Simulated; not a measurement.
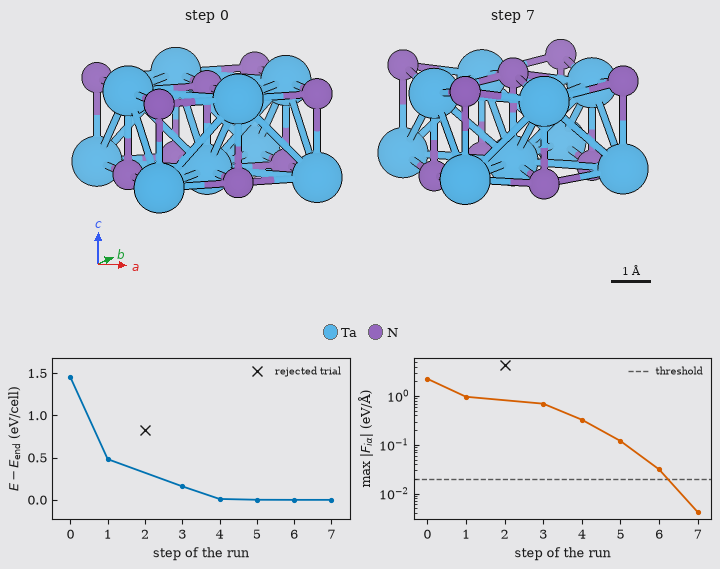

First and last geometry of a relaxation of a slab of composition TaN (cut from the Fm-3m phase), with the history of the run. Style: ball-and-stick. Shown: the atoms within 4.2 Å of the atom that moves most (axes of the 3 × 2 repeat of the cell, outlined in the plane, without the vacuum), slightly off an axis.

Case: (1 0 0) slab, atoms relaxed. The slab is the (1 0 0) face of TaN.

Level of theory: DFT r2SCAN, scalar-relativistic, plane waves, PAW.

The input:
```yaml
crystal:
  lattice:
    - [3.1088180371, 0.0, 0.0]
    - [0.0, 3.1088180371, 0.0]
    - [0.0, 0.0, 25.9913315776]
  atoms:
    - { symbol: Ta, position: [0.0, 0.0, 0.2885577439] }
    - { symbol: "N", position: [0.5, 0.5, 0.2885577439] }
    - { symbol: Ta, position: [0.5, 0.5, 0.3731346463] }
    - { symbol: "N", position: [0.0, 0.0, 0.3731346463] }
    - { symbol: Ta, position: [0.0, 0.0, 0.4577115488] }
    - { symbol: "N", position: [0.5, 0.5, 0.4577115488] }
    - { symbol: Ta, position: [0.5, 0.5, 0.5422884512] }
    - { symbol: "N", position: [0.0, 0.0, 0.5422884512] }
    - { symbol: Ta, position: [0.0, 0.0, 0.6268653537] }
    - { symbol: "N", position: [0.5, 0.5, 0.6268653537] }
    - { symbol: Ta, position: [0.5, 0.5, 0.7114422561] }
    - { symbol: "N", position: [0.0, 0.0, 0.7114422561] }
basis:
  ecutwfc: 500
kpoints:
  mp_grid: { grid: [11, 11, 1] }
hamiltonian:
  xc: r2scan
scf:
  occupations: { method: gaussian, width: 0.1 }
output:
  forces: true
  eigenvalues: true
  write_density: true
  write_potential: true
  elf: true
  volumetric_format: npy
relax:
  adjacent_minimum: "off"
  f_tol: 0.02
  max_steps: 60
efield:
  axis: 3
  dipole_correction: true
  ramp_width: 0.04
```

Run as
```bash
dft run input.yaml --threads 1 --pin off --max-ram 2560MiB --backend cpu --events-out ev --progress --plain --runs-dir out
```

### Read the history and describe the run.

It converged. The energy falls by 1.450 eV per cell of the calculation in 6 accepted moves (7 points after the start). Largest force component: 2.3 eV/Å at the start, 0.0042 eV/Å at the end. The line search rejected the trial step at point 2 of the run, counted from 0. The largest moves relative to the layer's centre, 0.33 Å, are those of N2 and N12. N12 goes along the normal (+c). Largest moves by element: N 0.33 Å, Ta 0.22 Å. The cell stays as it was. Some distances before and after: Ta9–Ta11 3.109 → 2.914 Å, Ta9–N12 2.198 → 2.310 Å, Ta11–N12 2.198 → 2.234 Å, N10–Ta11 2.198 → 2.168 Å. Among the angles between lasting bonds that change: Ta11–N12–Ta11 180.0° → 159.5°, Ta9–N12–Ta11 90.0° → 79.8°. The run took 3.5 min on 1 thread of AMD EPYC 9R45 96-Core Processor (Zen 5) (shared host), peak memory 1.2 GiB.
